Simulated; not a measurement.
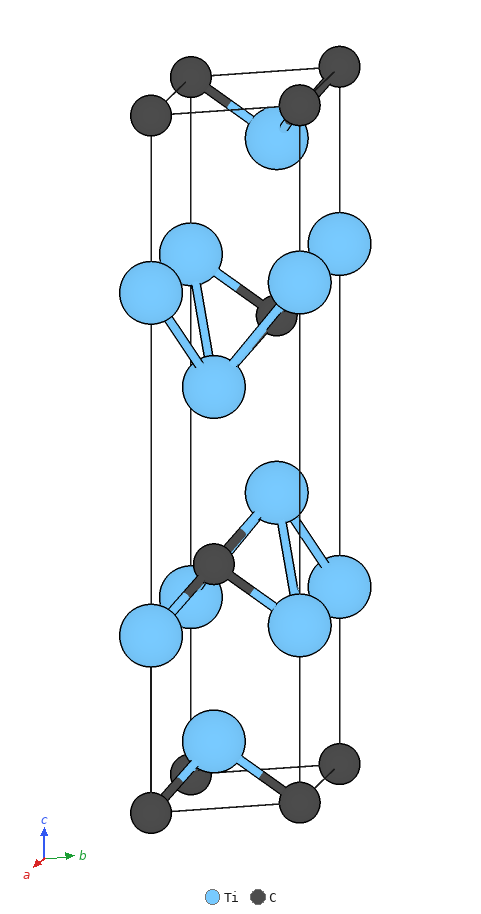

We look at a ball-and-stick model of the crystal slightly off an axis. Atoms at the boundary of the conventional unit cell (the box) are drawn once for each face, edge or corner they touch. Cell: a = 3.05 Å, b = 3.05 Å, c = 14.32 Å, α = 90.00°, β = 90.00°, γ = 120.00°.

It derives from a structure listed in the Materials Project. Earlier steps of the study may have refined or changed the cell and positions. It went into a calculation with the program.

Question: Give a description of the structure.

Answer: Formula: Ti2C. The space group is R-3m (No. 166); the lattice is rhombohedral (trigonal R). Cell content 6 Ti, 3 C; Z = 3. The Ti atoms are each bonded to three Ti and three C (about 2.9 Å to Ti, 2.1 Å to C). C is coordinated by six Ti in an octahedral arrangement at about 2.1 Å. Some metal-metal contacts may not be counted. The contacts within bonding distance build Ti2C layers parallel to (001).

Results below were computed with an electronic-structure code, DFT PBEsol, scalar-relativistic, plane waves, PAW; the settings were a kinetic-energy cutoff of 420 eV, k-points about 0.13 Å⁻¹ apart, Gaussian smearing of 0.1 eV, no spin polarisation.

Question: What is the band gap, if any?

Answer: No gap: in this calculation bands cross the Fermi level.

Question: What net charge does each kind of atom have (Bader)?

Answer: Ti +1.02 e; C -2.04 e.

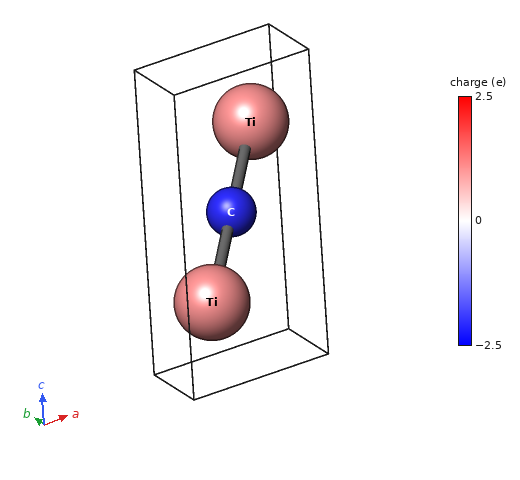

The atoms coloured by those charges. The run's cell of 3 atoms is drawn in a reduced setting, so axes and origin can differ from the first picture.

Question: Is this an equilibrium geometry for the method given?

Answer: Yes. All forces vanish to within 0.01 eV/Å. The pressure is 0.0 GPa, close to zero.

Timing: a run of the PBEsol single point behind this (3 atoms in its input) took 1.7 min of wall time on one thread of Arm Neoverse V1, with a peak memory of 1.1 GiB. Command: `dft run input.yaml --threads 1 --pin off --max-ram 2560MiB --backend cpu --events-out ev --progress --plain --runs-dir out`. The host was shared with other jobs. The program was a development build.
